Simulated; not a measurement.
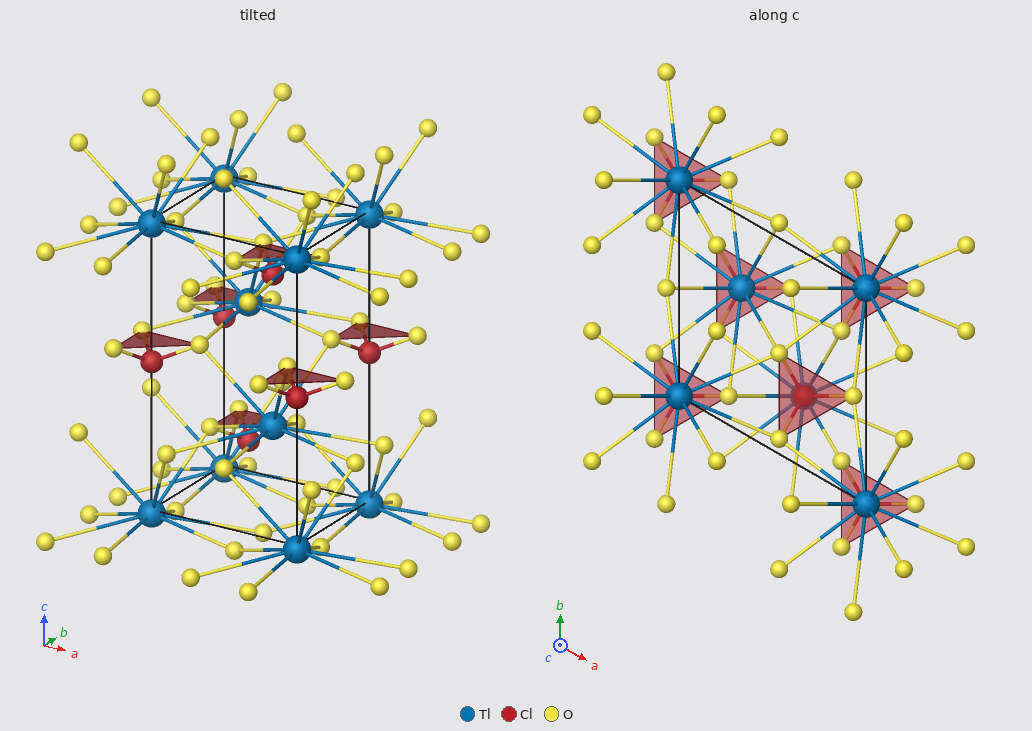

This polyhedral model is shown slightly off an axis and along the c axis. The conventional unit cell is outlined; an atom on or near a face, edge or corner is repeated at each equivalent position. A few atoms beyond the faces are included. Cell: a = 6.05 Å, b = 6.05 Å, c = 8.09 Å, α = 90.00°, β = 90.00°, γ = 120.00°.

Provenance: a structure listed in the Materials Project. Earlier steps of the study may have refined or changed the cell and positions. It was the input of a calculation with the program.

**Give a description of the structure.**

The material is TlClO₃. The lattice is rhombohedral (trigonal R) and the space group R3m (No. 160). In the cell are 3 Tl, 3 Cl, 9 O, which makes 3 formula units. The coordination shell of Tl holds nine O at about 3.0 to 3.1 Å. About every Cl there are three O in a trigonal pyramidal arrangement at about 1.5 Å. O is linked to three Tl and one Cl (about 3.0 to 3.1 Å to Tl, 1.5 Å to Cl). The bonds build a three-dimensional framework.

Results below were computed with DFT r2SCAN, scalar-relativistic, plane waves, PAW; the settings were a cutoff energy of 500 eV, k-points about 0.24 Å⁻¹ apart, Gaussian smearing of 0.02 eV, no spin polarisation.

**Is the electronic structure metallic or gapped?**

An insulator at this level, with a gap of 4.87 eV, indirect.

**What net charge does each kind of atom have (Bader)?**

Tl +0.86 e; Cl +2.13 e; O -1.00 e.

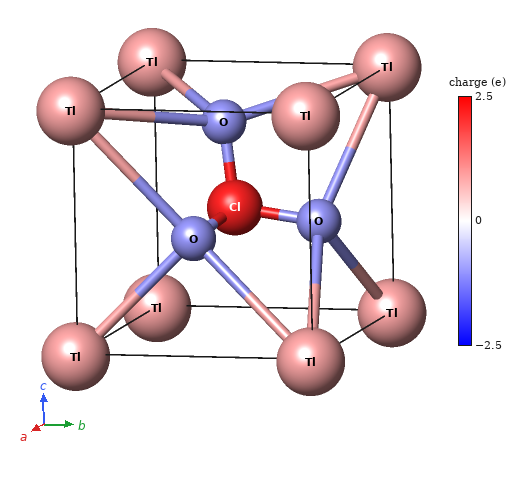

The atoms coloured by those charges. The run's cell of 5 atoms is drawn, so axes and origin can differ from the first picture.

**Does the calculation find this structure at rest?**

Yes. All forces vanish to within 0.01 eV/Å. The pressure is 0.0 GPa, close to zero.

Time and hardware: the r2SCAN single point behind this (5 atoms in its input) needed 3.7 min of wall time on one thread of Arm Neoverse N1, with a peak memory of 0.64 GiB. Command: `dft run input.yaml --threads 1 --pin off --max-ram 2560MiB --backend cpu --events-out ev --progress --plain --runs-dir out`. The host was shared, and the program was a development build.
